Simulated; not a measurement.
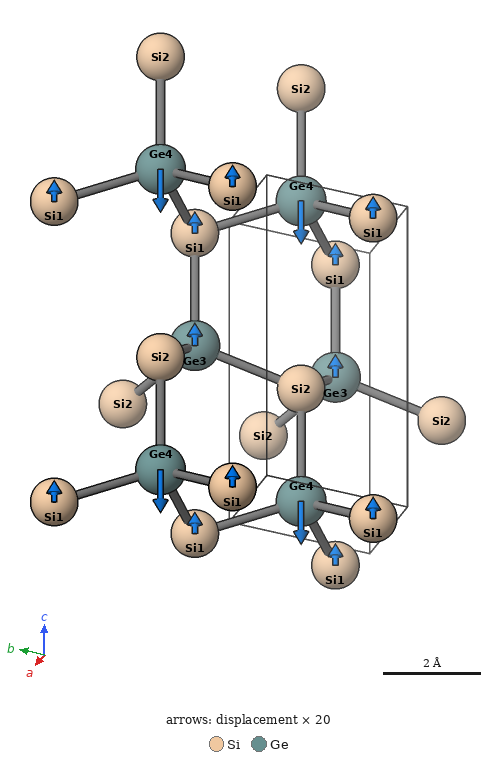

A symmetric starting cell of SiGe. The blue arrows show how the atoms are displaced (without the part that the change of the cell carries along), magnified 20 times. Besides, the cell is strained by −1.5 % along c and +1.5 % across it (volume +1.4 %). Style: ball-and-stick. Shown: the cell of the calculation, repeated 1 × 2 × 1 with one cell outlined, from a free direction.

Theory: DFT PBEsol, scalar-relativistic, plane waves, PAW. (plane-wave cutoff 420 eV; k-point mesh 12 × 12 × 6; occupations gaussian; smearing width 0.05 eV; no spin polarisation)

Describe the displacements and the computed response.

Answer. Atoms are displaced by up to 0.05 Å (root mean square over those that move 0.03 Å) relative to the cell: Ge4 0.05 Å along −c, Si1 0.02 Å along +c. No relaxation follows. The starting cell wasn't computed here and needn't be at equilibrium, so the pressure needn't be due to the change alone. Among the bonded contacts that change: Ge–Si 2.414 → 2.376 to 2.423 Å, Ge–Si 2.396 → 2.401 to 2.433 Å. The space group (tolerance 0.01 Å) goes from P6_3mc (No. 186) to P3m1 (No. 156). The pressure is −1.3 GPa (not all of it need come from the change, since the unchanged cell can be under pressure at this level too). The principal stresses (compression positive) are 1.9 GPa along c and −2.8 GPa across it. The largest force is 0.54 eV/Å, on Ge3, along −c. The forces mostly point back along the displacements (cosine −0.87).

Cost: the PBEsol single point behind this (4 atoms in its input) took 11 s on one thread (processor not recorded). The program was a development build.
